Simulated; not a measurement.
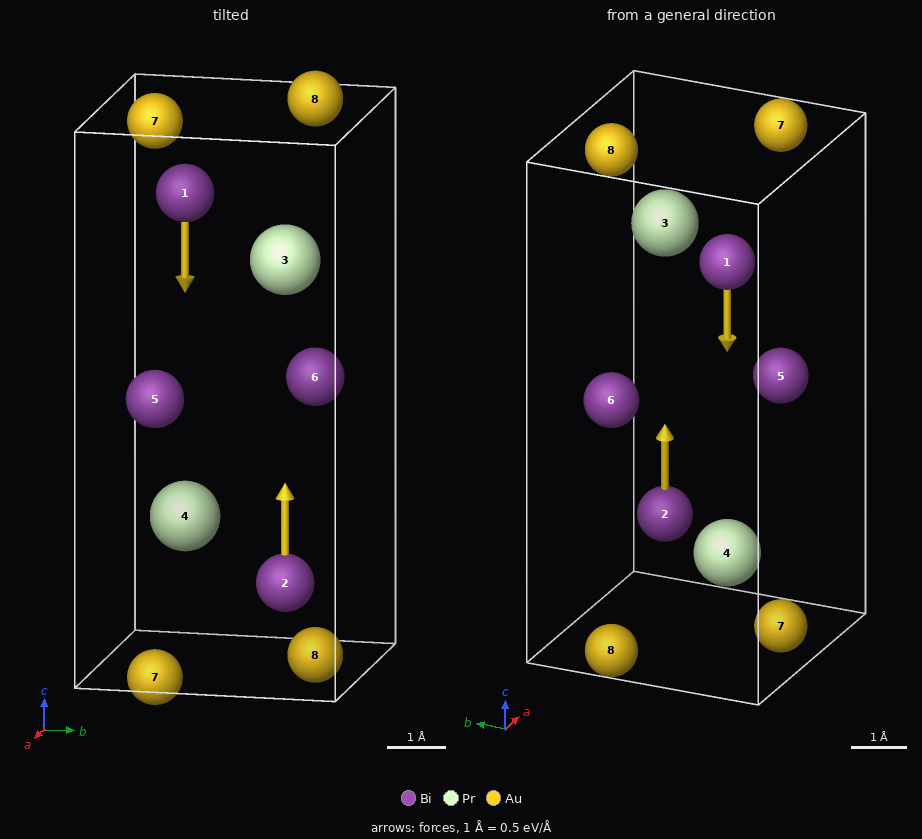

Shown here is a spheres-only view of the crystal, taken slightly off an axis and from a general direction. The edges of the simulation cell are marked. The arrows are the computed forces on the atoms.

System: PrBi$_{2}$Au. Setup: unnamed code, DFT, PAW plane waves, PBE; a cutoff energy of 420 eV, the zone sampled with 4×4×2 points, Fermi-Dirac smearing of 0.1 eV, no spin polarisation (a spin-restricted run, not always the ground state).

### Judging by the arrows, is the geometry relaxed?

No. The atoms still feel forces of up to about 0.65 eV/Å, far above a usual threshold of 0.01 to 0.03 eV/Å.

### Name the atom under the greatest force.

Bi1 and Bi2, about 0.65 eV/Å.

The picture shows a structure as deposited in the Crystallography Open Database, scaled to 101.6 % of the listed volume; the geometry isn't optimised. The program was used for an electronic-structure calculation on it.

Cost: the run behind this (8 atoms in its input) took 82 s of wall time on one thread (processor not recorded). The program was a development build.
